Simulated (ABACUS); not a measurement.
Tune calculation of NbC (part 1 of 4)

The run: tune calculation of NbC (Fm-3m, 2 atoms in the cell). Method and program: Kohn-Sham DFT of a periodic cell, LDA, PseudoDojo NC SR 0.4.1 LDA standard, no spin polarisation (ABACUS 3.10.1).

The structure derives from an entry of the Crystallography Open Database. The run did not end well. It belongs to a series of runs on one base structure; here: mixing_type: plain.

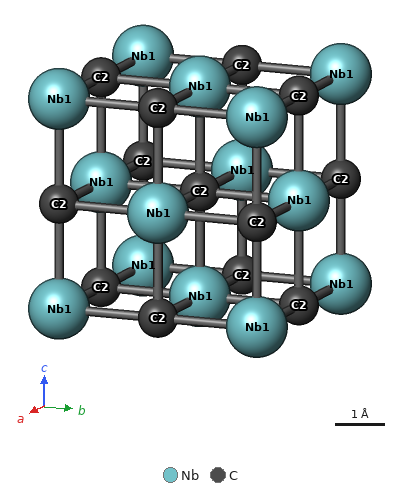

Figure 1. The structure (ball-and-stick view of the cell 4 times as large as that of the calculation, set on its symmetry axes, seen slightly off an axis; atoms are numbered from 1 in the order of the input). An atom can appear more than once, as a periodic image. Near neighbours in the periodic cell (some may lie outside the picture): Nb has 6 C at 2.23 Å; C has 6 Nb at 2.23 Å.

The input
```
INPUT_PARAMETERS
suffix              NbC
calculation         scf
basis_type          pw
pseudo_dir          ./
symmetry            1
dft_functional      pz
ecutwfc             82
pseudo_rcut         7
nspin               1
nbands              13
ks_solver           dav
smearing_method     fd
smearing_sigma      0.00734986
scf_thr             1e-08
scf_nmax            60
mixing_type         plain
mixing_beta         0.7
cal_force           1
cal_stress          1
kpar                4
```

File STRU
```
ATOMIC_SPECIES
Nb 92.9064 Nb.upf
C 12.0110 C.upf

LATTICE_CONSTANT
1.8897261246

LATTICE_VECTORS
0.0000000000 2.2345500000 2.2345500000
2.2345500000 0.0000000000 2.2345500000
2.2345500000 2.2345500000 0.0000000000

ATOMIC_POSITIONS
Direct

Nb
0.0
1
0.0000000000 0.0000000000 0.0000000000 1 1 1

C
0.0
1
0.5000000000 0.5000000000 0.5000000000 1 1 1
```

File KPT
```
K_POINTS
0
Gamma
8 8 8 0 0 0
```

Machine: 4 threads of Intel Xeon (Granite Rapids), 32 GiB of memory available, shared host.

Launched with:
```bash
OMP_NUM_THREADS=1 mpirun -np 4 abacus > log
```

Log
```
ABACUS v3.10.1

               Atomic-orbital Based Ab-initio Computation at UStc

 ------------------------------------------------------------------------------------

 READING GENERAL INFORMATION
                           global_out_dir = OUT.NbC/
                           global_in_card = INPUT
                               pseudo_dir = ./
                              orbital_dir =
                                    DSIZE = 4
                                    GSIZE = 1

 READING UNITCELL INFORMATION
                                    ntype = 2
                  lattice constant (Bohr) = 1.88973
              lattice constant (Angstrom) = 1

 READING ATOM TYPE 1
                               atom label = Nb
                      L=0, number of zeta = 1
                      L=1, number of zeta = 1
                      L=2, number of zeta = 1
             number of atom for this type = 1

 READING ATOM TYPE 2
                               atom label = C
                      L=0, number of zeta = 1
                      L=1, number of zeta = 1
                      L=2, number of zeta = 1
             number of atom for this type = 1

                        TOTAL ATOM NUMBER = 2
DIRECT COORDINATES
    atom                   x                   y                   z     mag                  vx                  vy                  vz
taud_Nb1            0.0000000000        0.0000000000        0.0000000000  0.0000        0.0000000000        0.0000000000        0.0000000000
taud_C1            0.5000000000        0.5000000000        0.5000000000  0.0000        0.0000000000        0.0000000000        0.0000000000

                          Volume (Bohr^3) = 150.59
                             Volume (A^3) = 22.3151

 Lattice vectors: (Cartesian coordinate: in unit of a_0)
                   +0            +2.23455            +2.23455
             +2.23455                  +0            +2.23455
             +2.23455            +2.23455                  +0
 Reciprocal vectors: (Cartesian coordinate: in unit of 2 pi/a_0)
            -0.223759           +0.223759           +0.223759
            +0.223759           -0.223759           +0.223759
            +0.223759           +0.223759           -0.223759
 The esolver type has been set to : ksdft_pw

                PAO radial cut off (Bohr) = 7

 Read in pseudopotential file is Nb.upf
                     pseudopotential type = NC
          exchange-correlation functional = SLAPWNOGXNOGC
                 nonlocal core correction = 1
                        valence electrons = 13
                                     lmax = 2
                           number of zeta = 4
                     number of projectors = 6
                           L of projector = 0
                           L of projector = 0
                           L of projector = 1
                           L of projector = 1
                           L of projector = 2
                           L of projector = 2
 XC functional updated to : pz
          exchange-correlation functional = PZ
                PAO radial cut off (Bohr) = 7

 Read in pseudopotential file is C.upf
                     pseudopotential type = NC
          exchange-correlation functional = SLAPWNOGXNOGC
                 nonlocal core correction = 1
                        valence electrons = 4
                                     lmax = 1
                           number of zeta = 2
                     number of projectors = 4
                           L of projector = 0
                           L of projector = 0
                           L of projector = 1
                           L of projector = 1
 XC functional updated to : pz
          exchange-correlation functional = PZ
     initial pseudo atomic orbital number = 14

 SETUP THE ELECTRONS NUMBER
            electron number of element Nb = 13
      total electron number of element Nb = 13
             electron number of element C = 4
       total electron number of element C = 4
            AUTOSET number of electrons:  = 17
                           occupied bands = 9
                                   NBANDS = 13
                                   NLOCAL = 18

%%%%%%%%%%%%%%%%%%%%%%%%%%%%%%%%%%%%%%%%%%%%%%%%%%%%%%%%%%%%%%%%%%%%%%%%%%%%%%%%%%%%%%%%%%%%%%%%%%%%%%%%%%
 Warning: the number of valence electrons in pseudopotential > 5 for Nb: [Kr] 4d4 5s1
 Pseudopotentials with additional electrons can yield (more) accurate outcomes, but may be less efficient.
 If you're confident that your chosen pseudopotential is appropriate, you can safely ignore this warning.
%%%%%%%%%%%%%%%%%%%%%%%%%%%%%%%%%%%%%%%%%%%%%%%%%%%%%%%%%%%%%%%%%%%%%%%%%%%%%%%%%%%%%%%%%%%%%%%%%%%%%%%%%%

 SETUP THE PLANE WAVE BASIS
 energy cutoff for charge/potential (unit:Ry) = 328
            fft grid for charge/potential = [ 36, 36, 36 ]
                        fft grid division = [ 1, 1, 1 ]
        big fft grid for charge/potential = [ 36, 36, 36 ]
                                     nbxx = 46656
                                     nrxx = 46656

 SETUP PLANE WAVES FOR CHARGE/POTENTIAL
                    number of plane waves = 15089
                         number of sticks = 805

 PARALLEL PW FOR CHARGE/POTENTIAL
     PROC   COLUMNS(POT)             PW
        1            805          15089
 --------------- sum -------------------
        1            805          15089
                            number of |g| = 200
                                  max |g| = 29.6402
                                  min |g| = 0

----------- Double Check Mixing Parameters Begin ------------
mixing_type: plain
mixing_beta: 0.7
mixing_gg0: 1
mixing_gg0_min: 0.1
mixing_ndim: 8
----------- Double Check Mixing Parameters End ------------

 LATTICE VECTORS: (CARTESIAN COORDINATE: IN UNIT OF A0)
                   +0            +2.23455            +2.23455
             +2.23455                  +0            +2.23455
             +2.23455            +2.23455                  +0
                       right hand lattice = 1
                                   NORM_A = 3.16013
                                   NORM_B = 3.16013
                                   NORM_C = 3.16013
                           ALPHA (DEGREE) = 60
                           BETA  (DEGREE) = 60
                           GAMMA (DEGREE) = 60

 The lattice vectors have been changed (STRU_SIMPLE.cif)

(for optimal symmetric configuration:)
                             BRAVAIS TYPE = 3
                     BRAVAIS LATTICE NAME = 03. Cubic F (face-centered)
                                    ibrav = 3
                                    IBRAV = 3
                                  BRAVAIS = FACE CENTERED CUBIC
                       LATTICE CONSTANT A = 4.4691
Original cell was already a primitive cell.
                        ROTATION MATRICES = 48
              PURE POINT GROUP OPERATIONS = 48
                   SPACE GROUP OPERATIONS = 48
                              POINT GROUP = O_h
               POINT GROUP IN SPACE GROUP = O_h

 SETUP K-POINTS
                                    nspin = 1
                   Input type of k points = Monkhorst-Pack(Gamma)
                                   nkstot = 512
                       right hand lattice = 1
(for reciprocal lattice: )
                             BRAVAIS TYPE = 2
                     BRAVAIS LATTICE NAME = 02. Cubic I (body-centered)
                                    ibrav = 2
                       right hand lattice = 1
(for k-lattice: )
                             BRAVAIS TYPE = 2
                     BRAVAIS LATTICE NAME = 02. Cubic I (body-centered)
                                    ibrav = 2
                       right hand lattice = 1
                        ROTATION MATRICES = 48
                               nkstot_ibz = 29
K-POINTS REDUCTION ACCORDING TO SYMMETRY
     IBZ    DIRECT_X    DIRECT_Y    DIRECT_Z  WEIGHT  ibz2bz
       1  0.00000000  0.00000000  0.00000000  0.0020       0
       2  0.12500000  0.12500000  0.12500000  0.0156       1
       3  0.25000000  0.25000000  0.25000000  0.0156       2
       4  0.37500000  0.37500000  0.37500000  0.0156       3
       5  0.50000000  0.50000000  0.50000000  0.0078       4
       6  0.12500000  0.12500000  0.00000000  0.0117       9
       7  0.25000000  0.25000000  0.12500000  0.0469      10
       8  0.37500000  0.37500000  0.25000000  0.0469      11
       9  0.50000000  0.50000000  0.37500000  0.0469      12
      10  0.50000000  0.37500000  0.37500000  0.0469      13
      11  0.37500000  0.25000000  0.25000000  0.0469      14
      12  0.12500000  0.12500000  0.25000000  0.0234      15
      13  0.25000000  0.25000000  0.00000000  0.0117      18
      14  0.37500000  0.37500000  0.12500000  0.0469      19
      15  0.50000000  0.50000000  0.25000000  0.0469      20
      16 -0.37500000  0.37500000  0.37500000  0.0469      21
      17  0.50000000  0.25000000  0.25000000  0.0234      22
      18  0.37500000  0.37500000  0.00000000  0.0117      27
      19  0.50000000  0.50000000  0.12500000  0.0469      28
      20 -0.25000000  0.37500000  0.37500000  0.0234      29
      21  0.50000000  0.50000000  0.00000000  0.0059      36
      22  0.37500000  0.25000000  0.12500000  0.0469      83
      23  0.50000000  0.37500000  0.25000000  0.0938      84
      24  0.50000000  0.37500000 -0.37500000  0.0469      85
      25  0.50000000  0.37500000  0.12500000  0.0469      92
      26  0.50000000  0.37500000 -0.25000000  0.0938      93
      27 -0.37500000  0.37500000  0.25000000  0.0469      94
      28 -0.12500000  0.50000000  0.37500000  0.0234     101
      29  0.50000000  0.25000000 -0.25000000  0.0117     166

                               nkstot now = 29
[... K-POINTS DIRECT COORDINATES: 29 rows ...]

           k-point number in this process = 8
       minimum distributed K point number = 7
[... stars of the k points ...]

[... K-POINTS CARTESIAN COORDINATES: 8 rows ...]

[... K-POINTS DIRECT COORDINATES: 8 rows ...]

 SETUP PLANE WAVES FOR WAVE FUNCTIONS
     energy cutoff for wavefunc (unit:Ry) = 82
              fft grid for wave functions = [ 36, 36, 36 ]
                    number of plane waves = 2277
                         number of sticks = 235

 PARALLEL PW FOR WAVE FUNCTIONS
     PROC   COLUMNS(POT)             PW
        1            235           2277
 --------------- sum -------------------
        1            235           2277

 SETUP NONLOCAL PSEUDOPOTENTIALS IN PLANE WAVE BASIS
 Nb non-local projectors:
 projector 1 L=0
 projector 2 L=0
 projector 3 L=1
 projector 4 L=1
 projector 5 L=2
 projector 6 L=2
 C non-local projectors:
 projector 1 L=0
 projector 2 L=0
 projector 3 L=1
 projector 4 L=1
      TOTAL NUMBER OF NONLOCAL PROJECTORS = 26

 Init Non-Local PseudoPotential table :
 Init Non-Local-Pseudopotential done.

                                     npwx = 1917

 Make real space PAO into reciprocal space.
       max mesh points in Pseudopotential = 701
     dq(describe PAO in reciprocal space) = 0.01
                                    max q = 1091

 number of pseudo atomic orbitals for Nb is 4
WARNING: norm of atomic wavefunction # 3 of atomic type Nb is 0.997999, renormalized
WARNING: norm of atomic wavefunction # 4 of atomic type Nb is 0.987645, renormalized

 number of pseudo atomic orbitals for C is 2
WARNING: norm of atomic wavefunction # 1 of atomic type C is 0.999989, renormalized
WARNING: norm of atomic wavefunction # 2 of atomic type C is 0.99957, renormalized

 -------------------------------------------
 SELF-CONSISTENT
 -------------------------------------------
                                 init_chg = atomic

 PW ALGORITHM --------------- ION=   1  ELEC=   1--------------------------------

 Density error is 1.10155211704
                          Error Threshold = 0.01
----------------------------------------------------------
     Energy           Rydberg                 eV
----------------------------------------------------------
 E_KohnSham     -136.3264419618      -1854.8163987467
 E_Harris       -140.0847593353      -1905.9509299193
 E_Fermi        1.4145629128         19.2461157929
----------------------------------------------------------

 PW ALGORITHM --------------- ION=   1  ELEC=   2--------------------------------

 Density error is 1.51803432393
                          Error Threshold = 0.00647971833555
----------------------------------------------------------
     Energy           Rydberg                 eV
----------------------------------------------------------
 E_KohnSham     -136.0753370077      -1851.3999405749
 E_Harris       -133.2226032026      -1812.5865059483
 E_Fermi        1.3443613153         18.2909740582
----------------------------------------------------------

 PW ALGORITHM --------------- ION=   1  ELEC=   3--------------------------------

 Density error is 1.99142344702
                          Error Threshold = 0.00647971833555
----------------------------------------------------------
     Energy           Rydberg                 eV
----------------------------------------------------------
 E_KohnSham     -135.9118842382      -1849.1760515560
 E_Harris       -140.8464992187      -1916.3149327266
 E_Fermi        1.4184318937         19.2987559794
----------------------------------------------------------

 PW ALGORITHM --------------- ION=   1  ELEC=   4--------------------------------

 Density error is 2.46720452509
                          Error Threshold = 0.00647971833555
----------------------------------------------------------
     Energy           Rydberg                 eV
----------------------------------------------------------
 E_KohnSham     -135.6387063138      -1845.4592752156
 E_Harris       -132.2253969030      -1799.0188181930
 E_Fermi        1.3213202997         17.9774849588
----------------------------------------------------------

 PW ALGORITHM --------------- ION=   1  ELEC=   5--------------------------------

 Density error is 2.82806278686
                          Error Threshold = 0.00647971833555
----------------------------------------------------------
     Energy           Rydberg                 eV
----------------------------------------------------------
 E_KohnSham     -135.5535379371      -1844.3005000043
 E_Harris       -141.8219833384      -1929.5870750631
 E_Fermi        1.4314857608         19.4763629530
----------------------------------------------------------

 PW ALGORITHM --------------- ION=   1  ELEC=   6--------------------------------

 Density error is 3.1188581031
                          Error Threshold = 0.00647971833555
----------------------------------------------------------
     Energy           Rydberg                 eV
----------------------------------------------------------
 E_KohnSham     -135.3521972628      -1841.5611195938
 E_Harris       -131.7215478730      -1792.1636004528
 E_Fermi        1.3076658167         17.7917061873
----------------------------------------------------------

 PW ALGORITHM --------------- ION=   1  ELEC=   7--------------------------------

 Density error is 3.29636773817
                          Error Threshold = 0.00647971833555
----------------------------------------------------------
     Energy           Rydberg                 eV
----------------------------------------------------------
 E_KohnSham     -135.3616468080      -1841.6896872528
 E_Harris       -142.3896230723      -1937.3102098558
 E_Fermi        1.4390972699         19.5799228468
----------------------------------------------------------

 PW ALGORITHM --------------- ION=   1  ELEC=   8--------------------------------
```

The ABACUS run behind this (2 atoms in its input) lasted 20 s of wall time on 4 MPI ranks of Intel Xeon 6975P-C (Granite Rapids). The machine was shared with other jobs, which can slow a run.
